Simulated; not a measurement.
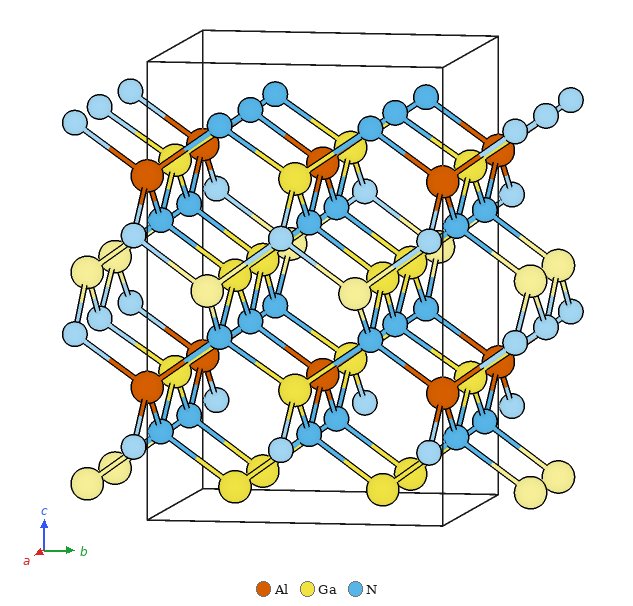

The crystal in a ball-and-stick representation, seen slightly off an axis. Thin lines show the conventional unit cell, with boundary atoms drawn in all their periodic places. Atoms of adjacent cells appear where they bond to atoms in the box, in fainter colours.

In words:

It has the composition AlGa3N4. The symmetry is that of Cmm2 (No. 35), on a base-centred orthorhombic lattice. Content of the cell: 4 Al, 12 Ga, 16 N (Z = 4). Taking the drawn bonds, one finds coordination numbers of Al 4, Ga 2 to 4 (mean 3.3) and N 2 to 4 (mean 3.5).

The cell started as a structure listed in the Materials Project. The crystal was then opened or pressed together across a cut. A calculation with the program used it as input.

At this level of theory the run's own cell isn't at rest (stretched, at -6 GPa and forces up to 4.1 eV/Å), so its distances can differ from those at equilibrium, the more so the softer the solid.

Time and hardware: the PBEsol single point behind this (16 atoms in its input) took 26 s of wall time on 2 threads of Arm Neoverse V1, with a peak memory of 0.61 GiB. The host was shared with other jobs. The program was a development build.
